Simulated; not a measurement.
# SiAs2: energies, forces and stress near the listed structure

A set of self-consistent runs on SiAs2 under distortions that keep the symmetry, to map its energy surface near the listed cell.

Computed with an electronic-structure code (DFT PBE+D3(BJ), scalar-relativistic, plane waves, PAW, unless a step's input says otherwise).

### 1 The starting structure

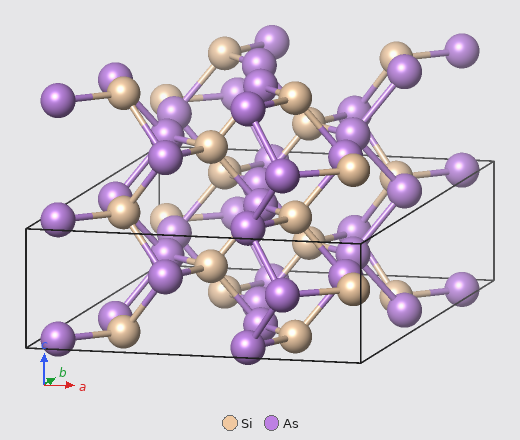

Start, viewed slightly off an axis; silicon light orange, arsenic purple. 1×1×2 cells are drawn. Atoms on the faces are drawn again on the opposite ones.

Coordinates:

```
Si As
1.0
    10.47976    0.00000    0.00000
     0.00000   15.48089    0.00000
     0.00000    0.00000    3.65494
Si As
8 16
Direct
  0.69838 0.26617 0.00000
  0.30162 0.73383 0.00000
  0.80162 0.76617 0.00000
  0.19838 0.23383 0.00000
  0.91588 0.15569 0.50000
  0.08412 0.84431 0.50000
  0.58412 0.65569 0.50000
  0.41588 0.34431 0.50000
  0.61567 0.11917 0.00000
  0.38433 0.88083 0.00000
  0.88433 0.61917 0.00000
  0.11567 0.38083 0.00000
  0.74384 0.05457 0.50000
  0.25616 0.94543 0.50000
  0.75616 0.55457 0.50000
  0.24384 0.44543 0.50000
  0.54889 0.38228 0.00000
  0.45111 0.61772 0.00000
  0.95111 0.88228 0.00000
  0.04889 0.11772 0.00000
  0.83608 0.29863 0.50000
  0.16392 0.70137 0.50000
  0.66392 0.79863 0.50000
  0.33608 0.20137 0.50000
```

The structure comes from the Materials Project (structure only).

### 2 Reference: the cell as listed

Contents of input.yaml:

```yaml
crystal:
  lattice:
    - [10.47976247, 0.0, 0.0]
    - [0.0, 15.48089001, 0.0]
    - [0.0, 0.0, 3.65494202]
  atoms:
    - { symbol: Si, position: [0.69838087, 0.26616661, 0.0] }
    - { symbol: Si, position: [0.30161913, 0.73383339, 0.0] }
    - { symbol: Si, position: [0.80161913, 0.76616661, 0.0] }
    - { symbol: Si, position: [0.19838087, 0.23383339, 0.0] }
    - { symbol: Si, position: [0.91588069, 0.15569126, 0.5] }
    - { symbol: Si, position: [0.08411931, 0.84430874, 0.5] }
    - { symbol: Si, position: [0.58411931, 0.65569126, 0.5] }
    - { symbol: Si, position: [0.41588069, 0.34430874, 0.5] }
    - { symbol: As, position: [0.61566666, 0.11917467, 0.0] }
    - { symbol: As, position: [0.38433334, 0.88082533, 0.0] }
    - { symbol: As, position: [0.88433334, 0.61917467, 0.0] }
    - { symbol: As, position: [0.11566666, 0.38082533, 0.0] }
    - { symbol: As, position: [0.74384109, 0.05457089, 0.5] }
    - { symbol: As, position: [0.25615891, 0.94542911, 0.5] }
    - { symbol: As, position: [0.75615891, 0.55457089, 0.5] }
    - { symbol: As, position: [0.24384109, 0.44542911, 0.5] }
    - { symbol: As, position: [0.548887, 0.38228132, 0.0] }
    - { symbol: As, position: [0.451113, 0.61771868, 0.0] }
    - { symbol: As, position: [0.951113, 0.88228132, 0.0] }
    - { symbol: As, position: [0.048887, 0.11771868, 0.0] }
    - { symbol: As, position: [0.83608162, 0.29863158, 0.5] }
    - { symbol: As, position: [0.16391838, 0.70136842, 0.5] }
    - { symbol: As, position: [0.66391838, 0.79863158, 0.5] }
    - { symbol: As, position: [0.33608162, 0.20136842, 0.5] }
basis:
  ecutwfc: 420
kpoints:
  mp_grid: { grid: [4, 2, 8] }
hamiltonian:
  xc: pbe
  dispersion: d3bj
scf:
  occupations: { method: gaussian, width: 0.02 }
output:
  forces: true
  stress: true
  eigenvalues: true
  populations: true
```

The run is started by

```
$ dft run input.yaml --threads 4 --pin off --max-ram 7168MiB --backend cpu --events-out ev --progress --plain --runs-dir out
```

Log, shortened:

```text
Warning: RAYON_NUM_THREADS=4 ignored (pool sized by the plan → 4); use --threads N
[...]
Pseudopotentials: kind: paw
Pseudopotential: Si, paw, valence charge 4, recommended cutoff 420 eV (normal), Si.paw
Pseudopotential: As, paw, valence charge 15, recommended cutoff 420 eV (normal), As.paw
Functional definition: PBE
[...]
Crystal: 24 atoms, lattice volume = 592.963 Å³
Basis set: ecut = 420 eV, 11585 PW (Γ), exchange–correlation on 144×216×50 points (8 copies of the dense FFT grid, shifted against one another)
Bands: 164, of which v1, the nominal top of the filled ones, is band 136 counted from 1 (135 counted from 0)
Symmetry: 8 space group operations
Space group: Pbam (ITA 55), of the structure as read, at distance tolerance 8.4e-5 Å
k-points: 30 of 64
[...]
SCF iter   1: F=—  HF=-82794.478691 eV  |F-HF|=—  |Δ(HF+E_count)|=         —  Δρ=1.64e-3  dr2=2.75e-2  ethr=1.77e-3  ⟨swp⟩=6.0  Hψ=18602  notcnv=0  defer=53
[...]
SCF iter   8: F=-82794.475736 eV  HF=-82794.475736 eV  |F-HF|=4.41e-8  |Δ(HF+E_count)|=   6.59e-8  Δρ=1.88e-6  dr2=4.04e-8  ethr=3.68e-11  ⟨swp⟩=9.7  Hψ=24465  notcnv=0
[...]
SCF converged after 8 iterations
Free energy (F): -82794.475736 eV
[...]
E sigma→0 (E₀):  -82794.475736 eV
Fermi energy:    7.178874 eV
[...]
--- Forces (eV/Å), atoms counted from 1 ---
  atom   1  Si    -0.05979370    -0.12794615     0.00000000
  atom   2  Si     0.05979370     0.12794615     0.00000000
  atom   3  Si     0.05979370    -0.12794615     0.00000000
  atom   4  Si    -0.05979370     0.12794615     0.00000000
  atom   5  Si    -0.08164379     0.08518837     0.00000000
  atom   6  Si     0.08164379    -0.08518837     0.00000000
  atom   7  Si     0.08164379     0.08518837     0.00000000
  atom   8  Si    -0.08164379    -0.08518837     0.00000000
[...]
--- Stress (GPa, compression-positive) ---
       -0.557351       0.000000       0.000000
        0.000000      -0.466740       0.000000
        0.000000       0.000000      -0.402883
  P = ⅓ Tr σ = -0.4757 GPa (-4.757 kbar)
--- Band table (eV; the first three rows and the last of 30) ---
[...]
--- Löwdin populations: 24 sites ---
  site symbol       q [e]
     0     Si      3.7576
     1     Si      3.7576
     2     Si      3.7576
     3     Si      3.7576
     4     Si      3.7338
     5     Si      3.7338
     6     Si      3.7338
     7     Si      3.7338
     8     As     15.0100
     9     As     15.0100
    10     As     15.0100
    11     As     15.0100
    12     As     14.9805
    13     As     14.9805
    14     As     14.9805
    15     As     14.9805
    16     As     15.1208
    17     As     15.1208
    18     As     15.1208
    19     As     15.1208
    20     As     15.1073
    21     As     15.1073
    22     As     15.1073
    23     As     15.1073
  spilling = 0.004265 (of n_electrons = 272.000000)
```

It took 97 s on 4 threads of Intel Xeon Platinum 8259CL at 2.50GHz (Skylake/Cascade Lake), shared host; peak memory 3.5 GiB.

Per atom:

| atom | Löwdin electrons |
| --- | --- |
| Si1 | 3.76 |
| Si2 | 3.76 |
| Si3 | 3.76 |
| Si4 | 3.76 |
| Si5 | 3.73 |
| Si6 | 3.73 |
| Si7 | 3.73 |
| Si8 | 3.73 |
| As9 | 15.01 |
| As10 | 15.01 |
| As11 | 15.01 |
| As12 | 15.01 |
| As13 | 14.98 |
| As14 | 14.98 |
| As15 | 14.98 |
| As16 | 14.98 |
| As17 | 15.12 |
| As18 | 15.12 |
| As19 | 15.12 |
| As20 | 15.12 |
| As21 | 15.11 |
| As22 | 15.11 |
| As23 | 15.11 |
| As24 | 15.11 |

The Löwdin counts miss 1.16 of the 272 electrons, which the atomic orbitals do not span, so they are no charges.

### 3 A distortion that keeps the symmetry

Against the listed cell: strain xx, yy, zz, yz, xz, xy = +6.3, -0.7, +1.3, +0.0, +0.0, +0.0 %; atoms moved by 0.15 Å root mean square, at most 0.19 Å.

Contents of input.yaml:

```yaml
crystal:
  lattice:
    - [11.1393587199, 0.0, 0.0]
    - [0.0, 15.3680343218, 0.0]
    - [0.0, 0.0, 3.7030776064]
  atoms:
    - { symbol: Si, position: [0.7037767785, 0.2544778234, 0.0] }
    - { symbol: Si, position: [0.2962232215, 0.7455221766, 0.0] }
    - { symbol: Si, position: [0.7962232215, 0.7544778234, 0.0] }
    - { symbol: Si, position: [0.2037767785, 0.2455221766, 0.0] }
    - { symbol: Si, position: [0.9017353312, 0.1557887941, 0.5] }
    - { symbol: Si, position: [0.0982646688, 0.8442112059, 0.5] }
    - { symbol: Si, position: [0.5982646688, 0.6557887941, 0.5] }
    - { symbol: Si, position: [0.4017353312, 0.3442112059, 0.5] }
    - { symbol: As, position: [0.6246199171, 0.1099498146, 0.0] }
    - { symbol: As, position: [0.3753800829, 0.8900501854, 0.0] }
    - { symbol: As, position: [0.8753800829, 0.6099498146, 0.0] }
    - { symbol: As, position: [0.1246199171, 0.3900501854, 0.0] }
    - { symbol: As, position: [0.7462968273, 0.0618837535, 0.5] }
    - { symbol: As, position: [0.2537031727, 0.9381162465, 0.5] }
    - { symbol: As, position: [0.7537031727, 0.5618837535, 0.5] }
    - { symbol: As, position: [0.2462968273, 0.4381162465, 0.5] }
    - { symbol: As, position: [0.540511458, 0.3883693607, 0.0] }
    - { symbol: As, position: [0.459488542, 0.6116306393, 0.0] }
    - { symbol: As, position: [0.959488542, 0.8883693607, 0.0] }
    - { symbol: As, position: [0.040511458, 0.1116306393, 0.0] }
    - { symbol: As, position: [0.8300242447, 0.2910467187, 0.5] }
    - { symbol: As, position: [0.1699757553, 0.7089532813, 0.5] }
    - { symbol: As, position: [0.6699757553, 0.7910467187, 0.5] }
    - { symbol: As, position: [0.3300242447, 0.2089532813, 0.5] }
basis:
  ecutwfc: 420
kpoints:
  mp_grid: { grid: [4, 2, 8] }
hamiltonian:
  xc: pbe
  dispersion: d3bj
scf:
  occupations: { method: gaussian, width: 0.02 }
output:
  forces: true
  stress: true
  eigenvalues: true
```

The run is started by

```
$ dft run input.yaml --threads 4 --pin off --max-ram 7168MiB --backend cpu --events-out ev --progress --plain --runs-dir out
```

Log, shortened:

```text
Warning: RAYON_NUM_THREADS=4 ignored (pool sized by the plan → 4); use --threads N
[...]
[... 4 set-up lines as earlier in the session ...]
[...]
Crystal: 24 atoms, lattice volume = 633.930 Å³
Basis set: ecut = 420 eV, 12411 PW (Γ), exchange–correlation on 150×216×50 points (8 copies of the dense FFT grid, shifted against one another)
Bands: 164, of which v1, the nominal top of the filled ones, is band 136 counted from 1 (135 counted from 0)
[... 1 set-up line as earlier in the session ...]
Space group: Pbam (ITA 55), of the structure as read, at distance tolerance 8.6e-5 Å
k-points: 30 of 64
[...]
SCF iter   8: F=-82790.659351 eV  HF=-82790.659351 eV  |F-HF|=1.21e-7  |Δ(HF+E_count)|=   5.00e-7  Δρ=2.79e-6  dr2=9.09e-8  ethr=3.68e-11  ⟨swp⟩=8.3  Hψ=23774  notcnv=0
[...]
SCF converged after 8 iterations
Free energy (F): -82790.659351 eV
[...]
E sigma→0 (E₀):  -82790.659351 eV
Fermi energy:    6.116675 eV
[...]
--- Forces (eV/Å), atoms counted from 1 ---
  atom   1  Si    -1.17255915     1.34405486     0.00000000
  atom   2  Si     1.17255915    -1.34405486     0.00000000
  atom   3  Si     1.17255915     1.34405486     0.00000000
  atom   4  Si    -1.17255915    -1.34405486     0.00000000
  atom   5  Si     2.82737234    -0.88693971     0.00000000
  atom   6  Si    -2.82737234     0.88693971     0.00000000
  atom   7  Si    -2.82737234    -0.88693971     0.00000000
  atom   8  Si     2.82737234     0.88693971     0.00000000
[...]
--- Stress (GPa, compression-positive) ---
       -1.949730       0.000000       0.000000
        0.000000       4.324322       0.000000
        0.000000       0.000000      -2.064333
  P = ⅓ Tr σ = 0.1034 GPa (1.034 kbar)
--- Band table (eV; the first three rows and the last of 30) ---
[...]
```

Wall time 90 s (4 threads of Intel Xeon Platinum 8259CL at 2.50GHz (Skylake/Cascade Lake), shared host); peak memory 3.7 GiB.

### 4 Changed: basis.precision f64, eigensolver.kind davidson, preconditioner ldos

Edit input.yaml of step 3 so:

```diff
@@ -32,2 +32,3 @@
   ecutwfc: 420
+  precision: f64
 kpoints:
@@ -39,5 +40,7 @@
   occupations: { method: gaussian, width: 0.02 }
+  eigensolver: { kind: davidson }
+  mixing: { preconditioner: ldos }
 output:
   forces: true
+  eigenvalues: true
   stress: true
-  eigenvalues: true
```

The run is started by

```
$ dft run input.yaml --threads 4 --pin off --max-ram 7168MiB --backend cpu --events-out ev --progress --plain --runs-dir out
```

Log, shortened:

```text
Warning: RAYON_NUM_THREADS=4 ignored (pool sized by the plan → 4); use --threads N
[...]
[... 4 set-up lines as earlier in the session ...]
[...]
Crystal: 24 atoms, lattice volume = 633.930 Å³
Basis set: ecut = 420 eV, 12411 PW (Γ), exchange–correlation on 150×216×50 points (8 copies of the dense FFT grid, shifted against one another)
Bands: 164, of which v1, the nominal top of the filled ones, is band 136 counted from 1 (135 counted from 0)
[... 2 set-up lines as earlier in the session ...]
k-points: 30 of 64
[...]
SCF iter   1: F=—  HF=-82790.658823 eV  |F-HF|=—  |Δ(HF+E_count)|=         —  Δρ=1.67e-3  dr2=4.11e-2  ethr=1.77e-3  ⟨swp⟩=7.8  Hψ=20206  notcnv=0
[...]
SCF iter   8: F=-82790.659351 eV  HF=-82790.659351 eV  |F-HF|=9.10e-8  |Δ(HF+E_count)|=   8.42e-7  Δρ=3.46e-6  dr2=8.30e-8  ethr=1.97e-10  ⟨swp⟩=4.0  Hψ=12868  notcnv=0
[...]
SCF converged after 8 iterations
Free energy (F): -82790.659351 eV
[...]
E sigma→0 (E₀):  -82790.659351 eV
Fermi energy:    6.116662 eV
[...]
--- Forces (eV/Å), atoms counted from 1 ---
  atom   1  Si    -1.17253481     1.34408198     0.00000000
  atom   2  Si     1.17253481    -1.34408198     0.00000000
  atom   3  Si     1.17253481     1.34408198     0.00000000
  atom   4  Si    -1.17253481    -1.34408198     0.00000000
  atom   5  Si     2.82738310    -0.88698016     0.00000000
  atom   6  Si    -2.82738310     0.88698016     0.00000000
  atom   7  Si    -2.82738310    -0.88698016     0.00000000
  atom   8  Si     2.82738310     0.88698016     0.00000000
[...]
--- Stress (GPa, compression-positive) ---
       -1.949643       0.000000       0.000000
        0.000000       4.324490       0.000000
        0.000000       0.000000      -2.064329
  P = ⅓ Tr σ = 0.1035 GPa (1.035 kbar)
--- Band table (eV; the first three rows and the last of 30) ---
[...]
```

Wall time 2.3 min (4 threads of Intel Xeon Platinum 8259CL at 2.50GHz (Skylake/Cascade Lake), shared host); peak memory 3.2 GiB.

| run | ending | energy change | pressure (GPa) | gap (eV) | force (eV/Å) | cycles | time |
| --- | --- | --- | --- | --- | --- | --- | --- |
| step 3 | converged | 0 | 0.1 | 0.70 | 2.96 | 8 | 90 s |
| variant | converged | 0.0 meV/atom | 0.1 | 0.70 | 2.96 | 8 | 2.3 min |

Energy and cycle count are those of the reference, so the change (arithmetic precision, solver and mixing) left the result and the number of cycles as they were. Cost: 2.3 min against 90 s.

### 5 All points side by side

| step | case | energy (meV/atom) | pressure (GPa) | largest force (eV/Å) | gap on the mesh (eV) |
| --- | --- | --- | --- | --- | --- |
|  | listed cell | 0 | -0.5 | 0.32 | 1.12 |
| 3 | a distortion that keeps the symmetry | +159.0 | 0.1 | 2.96 | 0.70 |

Energies are counted from the listed cell, with the smearing taken to zero. 

**Reading.** The listed cell carries -0.5 GPa and forces up to 0.32 eV/Å at this level, so it is not this functional's equilibrium. The comparable points lie above the listed cell.

These are semilocal Kohn-Sham gaps, which aren't the measured quantity. Such gaps usually fall short of the measured ones.
